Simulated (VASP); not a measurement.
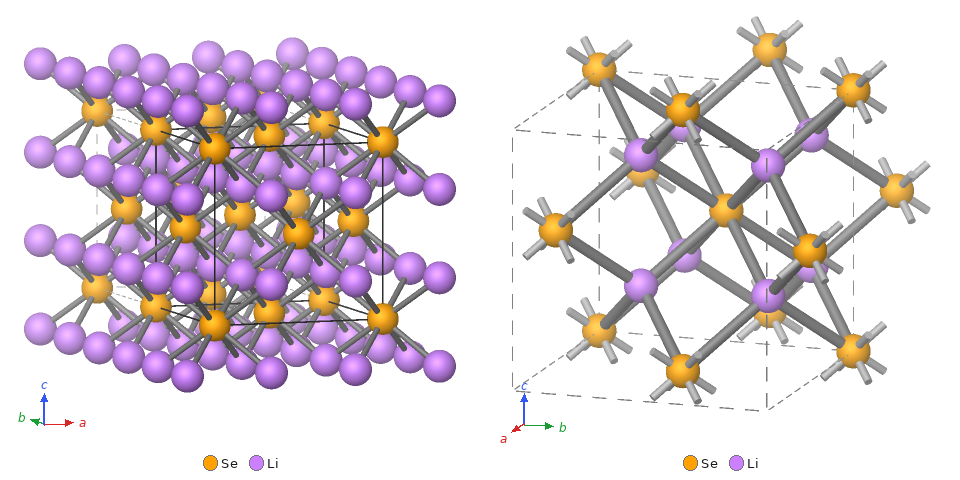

Left: the structure. Right: its underlying net. Nodes are coloured by element. Short stubs are edges that leave the cut-out.

Li2Se (space group Fm-3m, No. 225). Coordinates: the end point of a relaxation with VASP Kohn-Sham DFT of a periodic cell, AM05, VASP PAW PBE potentials, recommended (VASP).

Bonds are taken as Li–Se below 2.9 Å. Atoms with one bond or none are removed and atoms with two bonds are replaced by edges, until no such atom is left.

The result is a binodal (4,8)-connected, three-periodic net: Li is a 4-connected node; Se is an 8-connected node, in the ratio 2:1. It is the flu net, known from fluorite. It is a single net, without interpenetration.

```csv
node,links,point symbol,coordination sequence
Li,4,4⁶,4 22 24 82 64
Se,8,4¹²·6¹²·8⁴,8 12 48 42 128
```

Time and hardware: the AM05 cell relaxation behind this (3 atoms in its input) took 22 s of wall time on one MPI rank of Intel Xeon 6975P-C (Granite Rapids). The command was `mpirun -np 1 vasp_std > vasp.out`. The host was shared, so the time is rough.
